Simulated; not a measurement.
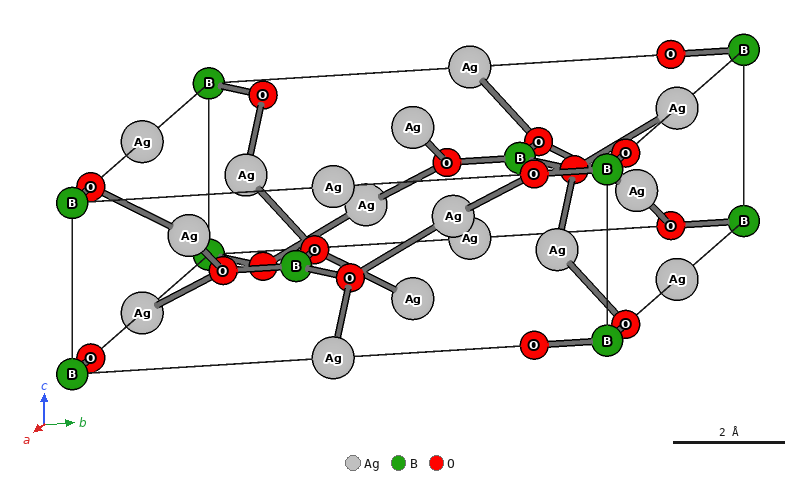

An orthographic ball-and-stick view of the structure, slightly off an axis. The conventional unit cell is drawn as a box.

A stick is drawn for Ag–O up to 2.74 Å, B–O up to 1.74 Å (cut-off distances).

The composition is Ag3BO3.

What does the coordination shell of O look like?

Answer. Two Ag and one B in a distorted trigonal planar arrangement (about 2.2 Å to Ag, 1.4 Å to B).

What lies around B?

Answer. Each B has three O in a trigonal planar arrangement at about 1.4 Å.

What extended units do the bonds make?

Answer. The bonds build a three-dimensional framework.

The starting point was a structure as deposited in the Crystallography Open Database. Earlier steps of the study may have refined or changed the cell and positions. A calculation with the program used it as input.

Time and hardware: the HSE06 single point behind this (7 atoms in its input) needed 2.3 min of wall time on one NVIDIA H100 GPU, with 2 threads of AMD EPYC 7R13 (Zen 3). The host was shared with other jobs. The program was a development build.
